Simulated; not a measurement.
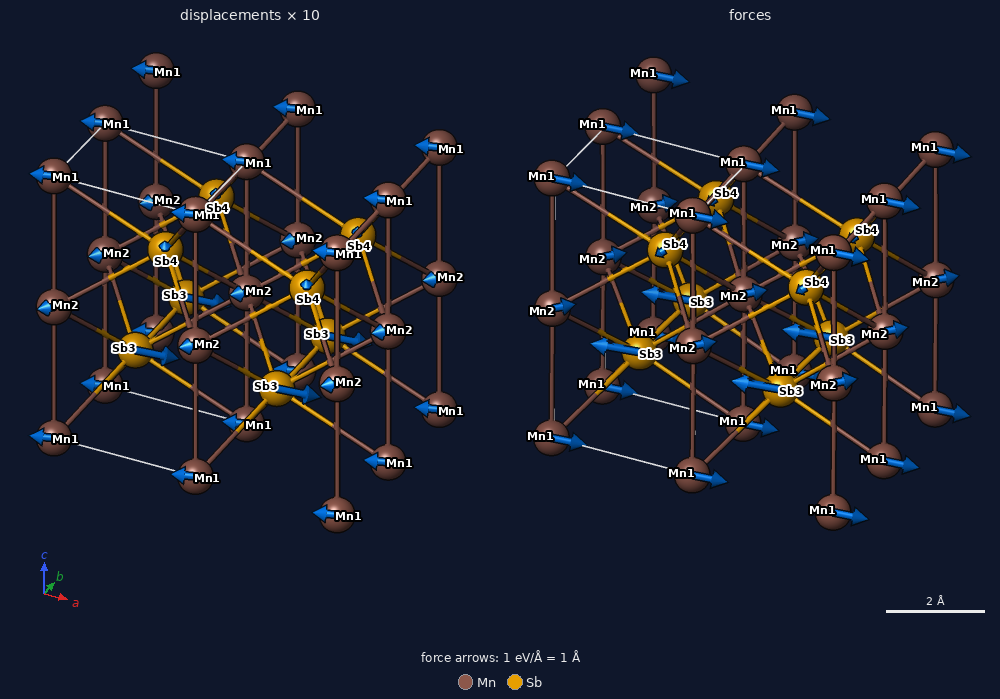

Left: a crystal of MnSb (built on the MnSb-type type), with blue arrows for the displacements applied to it (without the part that the change of the cell carries along). Right: the displaced structure with the computed forces. Besides, the cell is strained by +0.3 % along [2 −3 2], −0.5 % roughly along [1 1 0], −1.2 % along [2 −1 −3] (volume −1.4 %). A ball-and-stick model of the cell of the calculation, repeated 2 × 2 × 1 with one cell outlined, seen slightly off an axis.

Theory: DFT PBE, scalar-relativistic, plane waves, PAW. Settings: plane-wave cutoff 420 eV; k-point mesh 10 × 10 × 6; occupations gaussian; smearing width 0.05 eV; collinear spin.

How do the forces relate to the distortion?

Answer. Atoms are displaced by up to 0.10 Å (root mean square over those that move 0.06 Å) relative to the cell: Mn1 0.06 Å along [−3 −2 0], Sb3 0.10 Å roughly along [3 3 −1]. No relaxation follows. It costs 22.8 meV per atom. The pressure goes from 0.0 to 1.4 GPa. The principal stresses (compression positive) are 3.1 GPa along [3 1 −1], 1.3 GPa along [3 2 3], −0.3 GPa roughly along [0 3 −1]. The largest force is 1.1 eV/Å, on Sb3, roughly along [−3 −2 0]. The forces mostly point back along the displacements (cosine −0.95). The absolute magnetisation per cell goes from 7.19 to 7.07 μB (net moment 6.41 and 6.31 μB). Both are metals. Near-neighbour distances before and after: Mn–Sb 2.749 → 2.591 to 2.863 Å, Mn–Mn 2.797 → 2.771 to 2.781 Å. The space group (tolerance 0.01 Å) goes from P6_3/mmc (No. 194) to P1 (No. 1).

Wall time of the runs with 4 atoms in the input: PBE cell relaxation, 21 s; PBE single point, 70 s. They ran on 4 threads of Intel Xeon 6975P-C (Granite Rapids). Launch command: `dft run input.yaml --threads 4 --pin off --max-ram 7168MiB --backend cpu --events-out ev --progress --plain --runs-dir out`. Each time covers all that its run computed. The hosts were shared with other jobs. The program was a development build.
